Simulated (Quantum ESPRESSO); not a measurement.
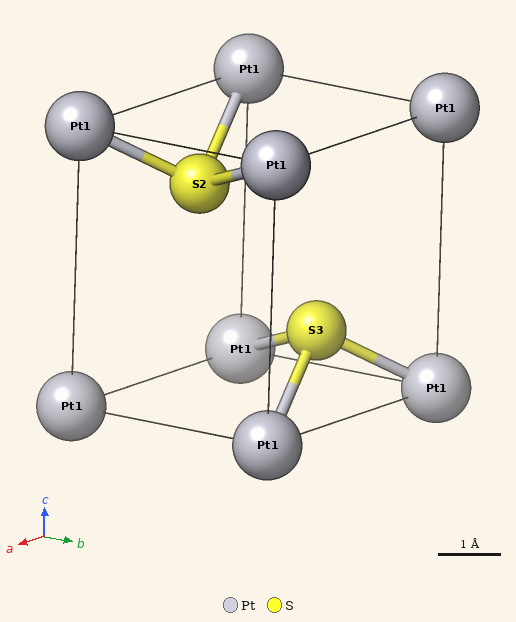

The structure (ball-and-stick view of the cell of the calculation, seen at an oblique angle; atoms are numbered from 1 in the order of the input).

# Electronic-structure run, with input and output: PtS$_{2}$ (part 1 of 2)

The run: band-structure run of PtS$_{2}$ (P-1, 3 atoms in the cell). Method and program: Kohn-Sham DFT of a periodic cell, vdW-DF3-opt2, DFT+U, GBRV 1.5 PBE, no spin polarisation (Quantum ESPRESSO 7.5).

The structure derives from an entry of the Crystallography Open Database.

**Log**
```
This program is part of the open-source Quantum ESPRESSO suite
     for quantum simulation of materials; please cite
         "P. Giannozzi et al., J. Phys.:Condens. Matter 21 395502 (2009);
         "P. Giannozzi et al., J. Phys.:Condens. Matter 29 465901 (2017);
         "P. Giannozzi et al., J. Chem. Phys. 152 154105 (2020);
          URL
     in publications or presentations arising from this work. More details at

     IMPORTANT: XC functional enforced from input :
     Exchange-correlation= VDW-DF3-OPT2
                           (   1   4  46   0   4   0   0)
     Any further DFT definition will be discarded
     Please, verify this is what you really want

     G-vector sticks info
     --------------------
     sticks:   dense  smooth     PW     G-vecs:    dense   smooth      PW
     Sum        1103     551    179                42651    15079    2821

     Using Slab Decomposition

     bravais-lattice index     =            0
     lattice parameter (alat)  =       6.5284  a.u.
     unit-cell volume          =     369.6968 (a.u.)^3
     number of atoms/cell      =            3
     number of atomic types    =            2
     number of electrons       =        28.00
     number of Kohn-Sham states=           24
     kinetic-energy cutoff     =      45.0000  Ry
     charge density cutoff     =     360.0000  Ry
     scf convergence threshold =      6.0E-10
     mixing beta               =       0.3000
     number of iterations used =           16  plain     mixing
     Exchange-correlation= VDW-DF3-OPT2
                           (   1   4  46   0   4   0   0)
     Hubbard projectors: atomic
     Hubbard parameters of DFT+U (Dudarev formulation) in eV:
     U(Pt-5d) =  4.5000

     Internal variables: lda_plus_u =T, lda_plus_u_kind = 0

     Internal variables: orbital_resolved =F, hub_pot_fix =F, apply_U = F

     celldm(1)=   6.528351  celldm(2)=   0.000000  celldm(3)=   0.000000
     celldm(4)=   0.000000  celldm(5)=   0.000000  celldm(6)=   0.000000

     crystal axes: (cart. coord. in units of alat)
               a(1) = (   0.999789   0.014491  -0.014549 )
               a(2) = (  -0.487345   0.896943   0.015663 )
               a(3) = (  -0.020690   0.013775   1.470562 )

     reciprocal axes: (cart. coord. in units 2 pi/alat)
               b(1) = (  0.992526  0.539123  0.008914 )
               b(2) = ( -0.016189  1.106287 -0.010590 )
               b(3) = (  0.009992 -0.006449  0.680213 )

     PseudoPot. # 1 for Pt read from file:
     pt_pbe_v1.4.uspp.F.UPF
     Pseudo is Ultrasoft + core correction, Zval = 16.0
     Generated by new atomic code, or converted to UPF format
     Using radial grid of  985 points,  6 beta functions with:
                l(1) =   0
                l(2) =   0
                l(3) =   1
                l(4) =   1
                l(5) =   2
                l(6) =   2
     Q(r) pseudized with  8 coefficients,  rinner =    1.300   1.300   1.300
                                                       1.300   1.300

     PseudoPot. # 2 for S  read from file:
     s_pbe_v1.4.uspp.F.UPF
     Pseudo is Ultrasoft + core correction, Zval =  6.0
     Generated by new atomic code, or converted to UPF format
     Using radial grid of  907 points,  6 beta functions with:
                l(1) =   0
                l(2) =   0
                l(3) =   1
                l(4) =   1
                l(5) =   2
                l(6) =   2
     Q(r) pseudized with  8 coefficients,  rinner =    1.300   1.300   1.300
                                                       1.300   1.300

     atomic species   valence    mass     pseudopotential
     Pt               16.00   195.08400     Pt( 1.00)
     S                 6.00    32.06000     S ( 1.00)

     No symmetry found

   Cartesian axes

     site n.     atom                  positions (alat units)
         1        Pt     tau(   1) = (   0.0000000   0.0000000   0.0000000  )
         2        S      tau(   2) = (   0.4880844   0.3192897   1.1322664  )
         3        S      tau(   3) = (   0.0036698   0.6059194   0.3394099  )

     number of k points=   132

     Number of k-points >= 100: set verbosity='high' to print them.

     Dense  grid:    42651 G-vectors     FFT dimensions: (  40,  45,  60)

     Smooth grid:    15079 G-vectors     FFT dimensions: (  27,  30,  45)

     Check: negative core charge=   -0.000001

     Initial potential from superposition of free atoms

     starting charge      27.4999, renormalised to      28.0000

     negative rho (up, down):  1.858E-01 0.000E+00

     %%%%%%%%%%%%%%%%%%%%%%%%%%%%%%%%%%%%%%%%%%%%%%%%%%%%%%%%%%%%%%%%%%%%%%%%
     %                                                                      %
     % You are using vdW-DF, which was implemented by the Thonhauser group. %
     % Please cite the following two papers that made this development      %
     % possible and the two reviews that describe the various versions:     %
     %                                                                      %
     %   T. Thonhauser et al., PRL 115, 136402 (2015).                      %
     %   T. Thonhauser et al., PRB 76, 125112 (2007).                       %
     %   K. Berland et al., Rep. Prog. Phys. 78, 066501 (2015).             %
     %   D.C. Langreth et al., J. Phys.: Condens. Matter 21, 084203 (2009). %
     %                                                                      %
     % If you are calculating stress with vdW-DF, please also cite:         %
     %                                                                      %
     %   R. Sabatini et al., J. Phys.: Condens. Matter 24, 424209 (2012).   %
     %                                                                      %
     %%%%%%%%%%%%%%%%%%%%%%%%%%%%%%%%%%%%%%%%%%%%%%%%%%%%%%%%%%%%%%%%%%%%%%%%

     %%%%%%%%%%%%%%%%%%%%%%%%%%%%%%%%%%%%%%%%%%%%%%%%%%%%%%%%%%%%%%%%%%%%%%%%
     %                                                                      %
     %  vdW-DF NEWS:                                                        %
     %                                                                      %
     %  * vdW-DF3 is now available. DOI: 10.1021/acs.jctc.0c00471           %
     %    use with input_dft = 'vdW-DF3-opt1' or 'vdW-DF3-opt2'             %
     %                                                                      %
     %  * Unscreened and range-separated hybrid vdW-DF-cx functionals       %
     %    DOI: 10.1063/1.4986522 and 10.1088/1361-648X/ac2ad2               %
     %    use with input_dft = 'vdW-DF-cx0'    and 'vdW-DF-ahcx'            %
     %  * Unscreened and range-separated hybrid vdW-DF2-b86r functionals    %
     %    DOI: 10.1063/1.4986522 and DOI: 10.1103/PhysRevX.12.041003        %
     %    use with input_dft = 'vdW-DF2-br0' and 'vdW-DF2-ahbr'             %
     %                                                                      %
     %%%%%%%%%%%%%%%%%%%%%%%%%%%%%%%%%%%%%%%%%%%%%%%%%%%%%%%%%%%%%%%%%%%%%%%%

     STARTING HUBBARD OCCUPATIONS:

     =================== HUBBARD OCCUPATIONS ===================
     ------------------------ ATOM    1 ------------------------
     Tr[ns(  1)] =   9.50000
     eigenvalues:
       0.950  0.950  0.950  0.950  0.950
     eigenvectors (columns):
       1.000  0.000  0.000  0.000  0.000
       0.000  1.000  0.000  0.000  0.000
       0.000  0.000  1.000  0.000  0.000
       0.000  0.000  0.000  1.000  0.000
       0.000  0.000  0.000  0.000  1.000
     occupation matrix ns (before diag.):
       0.950  0.000  0.000  0.000  0.000
       0.000  0.950  0.000  0.000  0.000
       0.000  0.000  0.950  0.000  0.000
       0.000  0.000  0.000  0.950  0.000
       0.000  0.000  0.000  0.000  0.950

     Number of occupied Hubbard levels =    9.5000

     Atomic wfc used for Hubbard projectors are NOT orthogonalized

     Starting wfcs are random

     Self-consistent Calculation

     iteration #  1     ecut=    45.00 Ry     beta= 0.30
     Davidson diagonalization with overlap
     ethr =  1.00E-02,  avg # of iterations =  9.1

     =================== HUBBARD OCCUPATIONS ===================
     ------------------------ ATOM    1 ------------------------
     Tr[ns(  1)] =   8.49611
     eigenvalues:
       0.690  0.703  0.950  0.951  0.955
     eigenvectors (columns):
       0.001  0.014  0.201  0.007 -0.979
      -0.319  0.716 -0.510 -0.341 -0.097
      -0.760 -0.307 -0.278  0.498 -0.058
      -0.520 -0.240  0.434 -0.690  0.081
      -0.224  0.580  0.658  0.399  0.146
     occupation matrix ns (before diag.):
       0.955 -0.002  0.001  0.000 -0.003
      -0.002  0.797 -0.009 -0.000 -0.121
       0.001 -0.009  0.777 -0.121 -0.000
       0.000 -0.000 -0.121  0.866  0.004
      -0.003 -0.121 -0.000  0.004  0.854

     Number of occupied Hubbard levels =    8.4961

     WARNING!!! Modifying starting ns matrices according to input values

     =================== HUBBARD OCCUPATIONS ===================
     ------------------------ ATOM    1 ------------------------
     Tr[ns(  1)] =   8.00000
     eigenvalues:
       0.000  1.000  1.000  1.000  1.000
     eigenvectors (columns):
       0.979 -0.059  0.012  0.189  0.037
       0.097  0.308 -0.814 -0.406  0.260
       0.058 -0.439 -0.287 -0.261 -0.808
      -0.081 -0.836 -0.205  0.075  0.497
      -0.146  0.099 -0.461  0.852 -0.176
     occupation matrix ns (before diag.):
       0.041 -0.095 -0.057  0.079  0.143
      -0.095  0.991 -0.006  0.008  0.014
      -0.057 -0.006  0.997  0.005  0.008
       0.079  0.008  0.005  0.993 -0.012
       0.143  0.014  0.008 -0.012  0.979

     Number of occupied Hubbard levels =    8.0000

     negative rho (up, down):  1.784E-01 0.000E+00

     total energy              =    -258.67912680 Ry
     estimated scf accuracy    <       1.56764913 Ry

     iteration #  2     ecut=    45.00 Ry     beta= 0.30
     Davidson diagonalization with overlap
     ethr =  5.60E-03,  avg # of iterations =  2.0

     negative rho (up, down):  1.782E-01 0.000E+00

     total energy              =    -258.55740505 Ry
     estimated scf accuracy    <       0.43338933 Ry

     iteration #  3     ecut=    45.00 Ry     beta= 0.30
     Davidson diagonalization with overlap
     ethr =  1.55E-03,  avg # of iterations =  1.0

     negative rho (up, down):  1.760E-01 0.000E+00

     total energy              =    -258.74303050 Ry
     estimated scf accuracy    <       0.21416062 Ry

     iteration #  4     ecut=    45.00 Ry     beta= 0.30
     Davidson diagonalization with overlap
     ethr =  7.65E-04,  avg # of iterations =  1.1

     negative rho (up, down):  1.753E-01 0.000E+00

     total energy              =    -258.77349480 Ry
     estimated scf accuracy    <       0.02723341 Ry

     iteration #  5     ecut=    45.00 Ry     beta= 0.30
     Davidson diagonalization with overlap
     ethr =  9.73E-05,  avg # of iterations =  3.2

     negative rho (up, down):  1.754E-01 0.000E+00

     total energy              =    -258.77560914 Ry
     estimated scf accuracy    <       0.00214387 Ry

     iteration #  6     ecut=    45.00 Ry     beta= 0.30
     Davidson diagonalization with overlap
     ethr =  7.66E-06,  avg # of iterations =  5.8

     negative rho (up, down):  1.755E-01 0.000E+00

     total energy              =    -258.77579711 Ry
     estimated scf accuracy    <       0.00015496 Ry

     iteration #  7     ecut=    45.00 Ry     beta= 0.30
     Davidson diagonalization with overlap
     ethr =  5.53E-07,  avg # of iterations =  4.1

     negative rho (up, down):  1.755E-01 0.000E+00

     total energy              =    -258.77586092 Ry
     estimated scf accuracy    <       0.00006582 Ry

     iteration #  8     ecut=    45.00 Ry     beta= 0.30
     Davidson diagonalization with overlap
     ethr =  2.35E-07,  avg # of iterations =  1.1

     negative rho (up, down):  1.755E-01 0.000E+00

     total energy              =    -258.77587182 Ry
     estimated scf accuracy    <       0.00000308 Ry

     iteration #  9     ecut=    45.00 Ry     beta= 0.30
     Davidson diagonalization with overlap
     ethr =  1.10E-08,  avg # of iterations =  3.2

     negative rho (up, down):  1.755E-01 0.000E+00

     total energy              =    -258.77587294 Ry
     estimated scf accuracy    <       0.00000014 Ry

     iteration # 10     ecut=    45.00 Ry     beta= 0.30
     Davidson diagonalization with overlap
     ethr =  4.88E-10,  avg # of iterations =  2.7

     negative rho (up, down):  1.755E-01 0.000E+00

     total energy              =    -258.77587300 Ry
     estimated scf accuracy    <       0.00000003 Ry

     iteration # 11     ecut=    45.00 Ry     beta= 0.30
     Davidson diagonalization with overlap
     ethr =  1.12E-10,  avg # of iterations =  1.6

     negative rho (up, down):  1.755E-01 0.000E+00

     total energy              =    -258.77587303 Ry
     estimated scf accuracy    <          3.0E-09 Ry

     iteration # 12     ecut=    45.00 Ry     beta= 0.30
     Davidson diagonalization with overlap
     ethr =  1.07E-11,  avg # of iterations =  3.1

     negative rho (up, down):  1.755E-01 0.000E+00

     End of self-consistent calculation
```

Time and hardware: the vdW-DF3-opt2+U band structure behind this (3 atoms in its input) took 5.7 min on one thread of Intel Xeon 6975P-C (Granite Rapids). The host was shared with other jobs.
